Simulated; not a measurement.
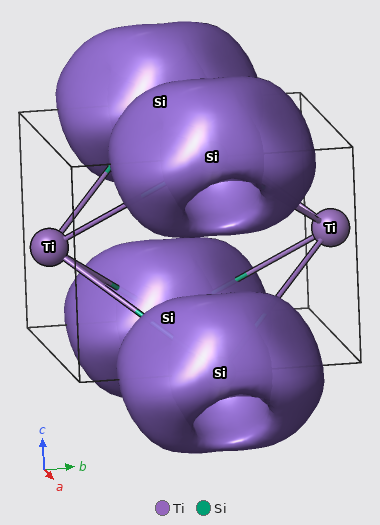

Figure 1: TiSi. Isosurface of the ELF at 0.65 (purple), seen slightly off an axis. Core shells and regions of very low density are left out. Sticks mark near contacts.

Space group P2/m; a cell that goes back to a database of computed crystals (as listed there, or changed since), not necessarily the ambient phase; computed pressure about −4 GPa in this cell.

All numbers below come from an electronic-structure code, Kohn-Sham DFT of a periodic cell, PBEsol, built-in PAW.

Core electrons are frozen (PAW), and the valence fields are smoothed inside the atomic spheres.

```
CELL_PARAMETERS angstrom
-1.77383 -2.08130 0.00000
0.00000 0.00000 3.80393
-1.85853 2.15395 0.00000
ATOMIC_POSITIONS crystal
Ti 0.50000 0.00000 0.50000
Si 0.00000 0.50000 0.00000
```

**Identify the bonds, lone pairs and shells in this picture.**

The ELF exceeds this value in one region wrapped around Si (its valence shell), counted in one cell of 2 atoms. Regions shared between cells count once.

Values along some short contacts:
Ti–Si (2.63 Å): the ELF peaks at about 0.75 in the valence shell of Si, 0.9 Å from its nucleus, and is about 0.40 at the midpoint. Ti–Ti (2.73 Å): the ELF is about 0.30 at the midpoint.

**Does the calculation make it a metal, or give it a gap?**

It is metallic or semimetallic at this level of theory: no gap opens.

Cost: the PBEsol single point behind this (2 atoms in its input) took 2.2 s of wall time on 2 threads of Arm Neoverse V1, with a peak memory of 0.34 GiB. Command: `dft run input.yaml --threads 2 --pin off --max-ram 5632MiB --backend cpu --events-out ev --progress --plain --runs-dir out`. The host was shared, and the program was a development build.
